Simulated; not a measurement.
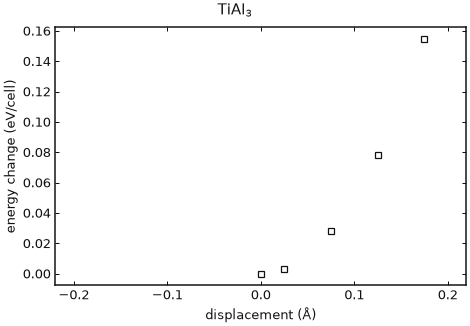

The plot gives the computed energy change against displacement for TiAl₃, space group Pm-3m (No. 221).

The given structure:
```
CELL_PARAMETERS angstrom
3.95567 0.00000 0.00000
0.00000 3.95567 0.00000
0.00000 0.00000 3.95567
ATOMIC_POSITIONS crystal
Ti 0.00000 0.00000 0.00000
Al 0.50000 0.50000 0.00000
Al 0.50000 0.00000 0.50000
Al 0.00000 0.50000 0.50000
```

Computed with an electronic-structure code: one atom of a crystal moved along a line, all else fixed, by plane-wave density functional theory with PAW datasets, free energies less that of the undisturbed cell; scalar-relativistic. Level: r2SCAN, no spin polarisation.

wave cutoff 500 eV; k mesh 12×12×12; occupations Gaussian; smearing width 0.15 eV; k shift (0, 0, 0) (mesh steps); start relaxed; moved atom 1; direction (0.5774, 0.5774, 0.5774) (Cartesian unit vector).

The points at displacement −0.15, −0.05, 0.1 and 0.2 follow from computed ones by symmetry.

The points at displacement −0.200 Å, −0.150 Å, −0.100 Å, −0.050 Å, 0.050 Å, 0.100 Å, 0.150 Å and 0.200 Å are left out of the plot. What values does the calculation give there?

```json
{"displacement (Å)": "-0.200", "energy change (eV/cell)": "0.2026"}
{"displacement (Å)": "-0.150", "energy change (eV/cell)": "0.1131"}
{"displacement (Å)": "-0.100", "energy change (eV/cell)": "0.0500"}
{"displacement (Å)": "-0.050", "energy change (eV/cell)": "0.0125"}
{"displacement (Å)": "0.050", "energy change (eV/cell)": "0.0125"}
{"displacement (Å)": "0.100", "energy change (eV/cell)": "0.0500"}
{"displacement (Å)": "0.150", "energy change (eV/cell)": "0.1131"}
{"displacement (Å)": "0.200", "energy change (eV/cell)": "0.2026"}
```

Timing: 9 of the runs behind this (r2SCAN single point; inputs of 4 atoms) took 18 to 84 s of wall time each (median 61 s), on one thread of Intel Xeon at 2.5 GHz (Skylake/Cascade Lake). Launch command: `dft run input.yaml --threads 1 --pin off --max-ram 2560MiB --backend cpu --events-out ev --progress --plain --runs-dir out`. The hosts were shared, and the program was a development build.
